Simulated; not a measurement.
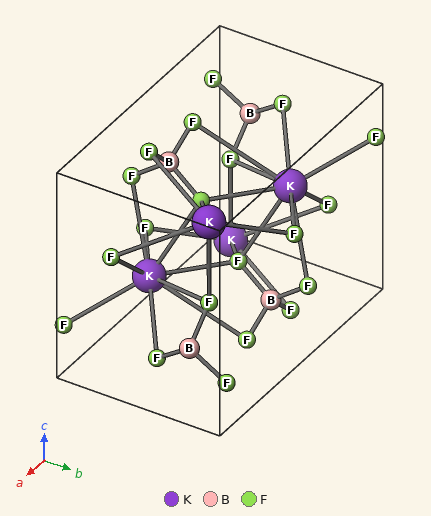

This ball-and-stick model is shown along [111]. Lines trace the edges of the conventional unit cell.

Edges and angles: a = 8.534 Å, b = 5.362 Å, c = 6.941 Å, α = 90.00°, β = 90.00°, γ = 90.00°.

Bond cut-offs: B–F up to 1.64 Å, F–K up to 3.38 Å (cut-off distances).

The composition is KBF4.

**How many neighbours does B have, and of what kind?**

Four F in a tetrahedral arrangement at about 1.4 Å.

**How do the bonded atoms link up through the crystal?**

With all bonds counted the structure is a three-dimensional framework. Leaving out the bonds to K, what remains is separate BF4 groups.

The initial geometry was a structure listed in the Materials Project. Earlier steps of the study may have refined or changed the cell and positions. It went into a calculation with the program.

Timing: the run behind this (24 atoms in its input) took 29 s of wall time on one thread of Intel Xeon Platinum 8375C (Ice Lake). The host was shared with other jobs. The program was a development build.
